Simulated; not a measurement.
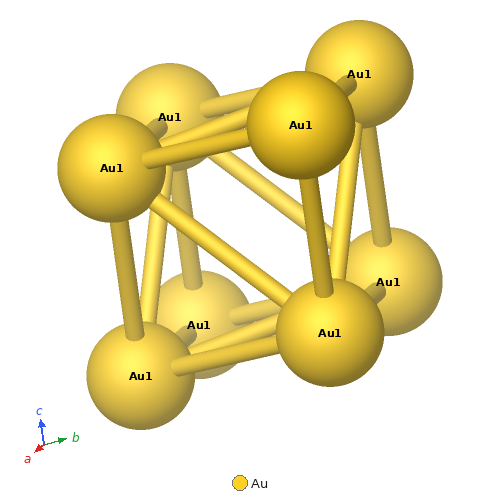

The system is Au (Fm-3m, No. 225; 1 atom in the cell); the picture shows the reference structure. 
- The cell is strained homogeneously, by one strain along x and y and another along z, with fractional coordinates fixed (x, y and z along the cube axes).
- First axis: strain along x and y. Second axis: strain along z.
- The grid has 5 × 5 points. At 5 points there is no value.
- Energies: meV/atom, counted from the lowest grid point.
- The calculation used DFT PBEsol, scalar-relativistic, plane waves, PAW. Settings: cutoff 420 eV, k-mesh 26×26×26, gaussian smearing 0.15 eV, no spin polarisation.

Its coordinates:

```yaml
crystal:
  lattice:
    - [0.00000, 2.04193, 2.04193]
    - [2.04193, 0.00000, 2.04193]
    - [2.04193, 2.04193, 0.00000]
  atoms:
    - { symbol: Au, position: [0.00000, 0.00000, 0.00000] }
```

Range: strain along x and y from −3.0 to 3.0 %; strain along z from −3.0 to 3.0 %.

### What landscape does the calculation give?

The lowest grid point is at strain along x and y = 0.0 %, strain along z = 0.0 %. The highest grid point, strain along x and y = −3.0 %, strain along z = −3.0 %, lies 85.8 meV/atom above the lowest.

```
strain along z ↓, strain along x and y →  −3.0  −1.5  0.0   1.5   3.0
                                     3.0  14.4   2.6  9.2  31.3  66.3
                                     1.5  23.3     –  2.5     –     –
                                     0.0  37.7   8.7  0.0   8.6  31.7
                                    −1.5  58.4     –  2.3     –  19.4
                                    −3.0  85.8  36.4  9.7   2.2  10.9
```

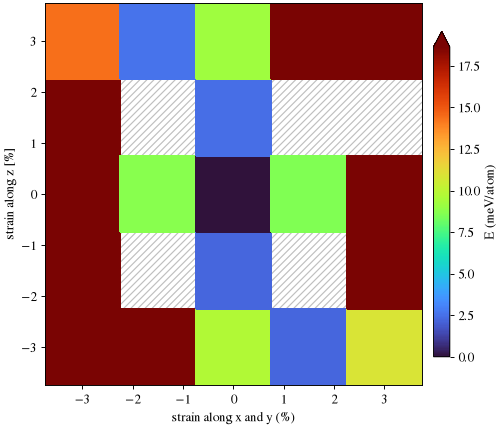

Drawn: one coloured cell a grid point, one colour for all values above the top of the scale, hatched blanks where no value was computed.
